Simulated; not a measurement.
System: wurtzite GaAs, space group P6_3mc, 4 atoms in the cell.

```cif
data_structure
_symmetry_space_group_name_H-M 'P6_3mc'
_symmetry_Int_Tables_number 186
_cell_length_a 3.9936
_cell_length_b 3.9936
_cell_length_c 6.5861
_cell_angle_alpha 90.000
_cell_angle_beta 90.000
_cell_angle_gamma 120.000
_cell_volume 90.97
loop_
_atom_site_label
_atom_site_type_symbol
_atom_site_symmetry_multiplicity
_atom_site_Wyckoff_symbol
_atom_site_fract_x
_atom_site_fract_y
_atom_site_fract_z
_atom_site_occupancy
As1 As 2 b 0.66667 0.33333 0.87402 1
Ga1 Ga 2 b 0.66667 0.33333 0.49998 1
```

Computed with an electronic-structure code: PBE, built-in PAW, no spin polarisation, no spin-orbit coupling, 8×8×4 k mesh, 420 eV cutoff.

What does the calculation give for the electronic structure? The path is Γ–M–K–Γ–A–L–H–A|L–M|K–H.

A semiconductor. The gap along this path is 0.47 eV and direct: both edges lie at Γ. Two bands meet at the valence-band top at Γ: it is doubly degenerate (spin aside). The next level lies only 0.18 eV lower. The top valence band spans 2.9 eV and the lowest conduction band 2.6 eV. The direct gaps are 0.47 eV at Γ, 2.15 eV at A and 3.38 eV at L.

Spin-orbit coupling is left out, which matters for As. LDA, GGA and most meta-GGA functionals understate gaps. The usual form of GaAs is zincblende.

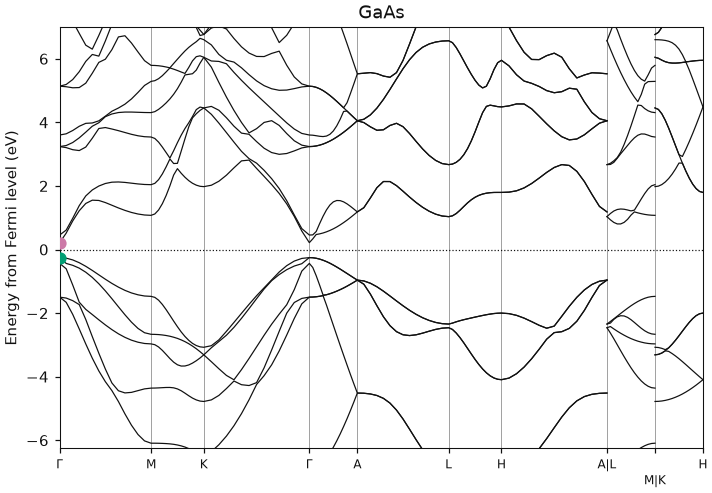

Band structure. Energies are counted from the Fermi level.

Timing: the PBE band structure behind this (4 atoms in its input) took 24 s of wall time on 2 threads of Intel Xeon at 2.5 GHz (Skylake/Cascade Lake), with a peak memory of 0.5 GiB. Launch command: `dft run input.yaml --threads 2 --pin off --max-ram 5632MiB --backend cpu --events-out ev --progress --plain --runs-dir out`. The host was shared with other jobs. The program was a development build.
